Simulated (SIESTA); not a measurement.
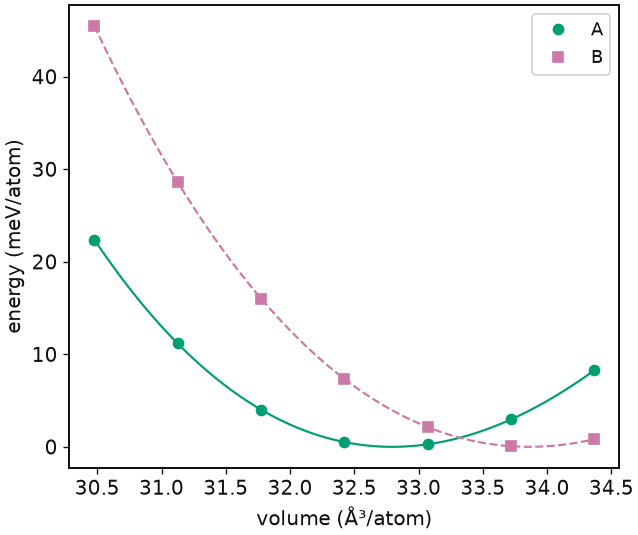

The figure compares two calculations of the energy against volume, each curve from its own zero. The first is for MgTe, space group P6_3mc (No. 186).

The cell holds 4 atoms.

How it was computed, with SIESTA 5.4.2: DFT in numerical atomic orbitals with pseudopotentials, no spin polarisation; energies at scaled volumes of the given cell, shape and fractions fixed, counted from the fit's minimum, third-order Birch-Murnaghan fit. Level: LDA.

k mesh 7×7×4; occupations Fermi–Dirac; smearing width 0.05 eV; potentials PseudoDojo 0.4 standard, converted to PSML, two zetas on semicore shells; program settings basis DZP, mesh cutoff 800 Ry.

In the second, the level changes from LDA to PBEsol.

> Which of A and B is the second calculation, and what did the change do?

B. The equilibrium volume rises from 32.79 to 33.86 Å³/atom (+3.3 %) and the bulk modulus falls from 38.3 to 35.6 GPa (−7.0 %).

For both, limits of the calculation: mulliken charges of long orbitals; the atomic fractions, and in a volume scan the shape, are frozen while scaling, which makes layered, chain and framework solids too stiff.

V0 and the bulk modulus come from third-order Birch–Murnaghan fits.

Wall-clock times with 4 atoms in the input: LDA single point (7 runs), 31 to 36 s each; PBEsol single point (7 runs), 41 to 47 s each; LDA equation of state, 3.9 min; PBEsol equation of state, 5.1 min. They ran on one thread of Arm Neoverse V1 or Arm Neoverse V2. Each time covers all that its run computed. The hosts were shared with other jobs.
